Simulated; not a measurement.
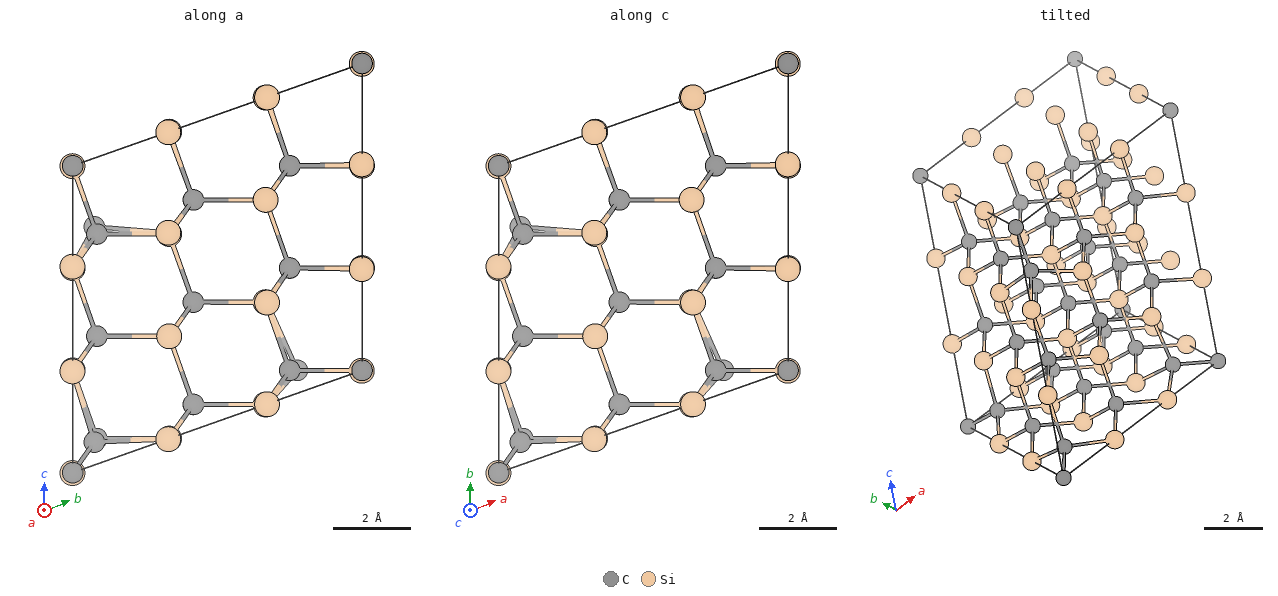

We look at a ball-and-stick model of the crystal along the a axis, along the c axis and slightly off an axis. The simulation cell is outlined; an atom on or near a face, edge or corner is repeated at each equivalent position.

Contacts drawn as bonds: C–C up to 1.76 Å, C–Si up to 2.17 Å (cut-off distances).

The composition is Si13C14.

Describe the environment of the Si atoms.

Answer. Four C in a tetrahedral arrangement at about 1.9 Å.

How far does the bonding extend?

Answer. The bonds build a three-dimensional framework.

Starting structure: a structure as deposited in the Crystallography Open Database, repeated into a supercell with a point defect put in. The atoms were relaxed in a fixed cell with the program, DFT, PBE, plane-wave PAW, scalar-relativistic, frozen cores.

Timing: the run behind this (54 atoms in its input) took 33 s of wall time on 4 threads of Intel Xeon Platinum 8375C (Ice Lake), with a peak memory of 2.2 GiB. The host was shared, so the time is rough. The program was a development build.
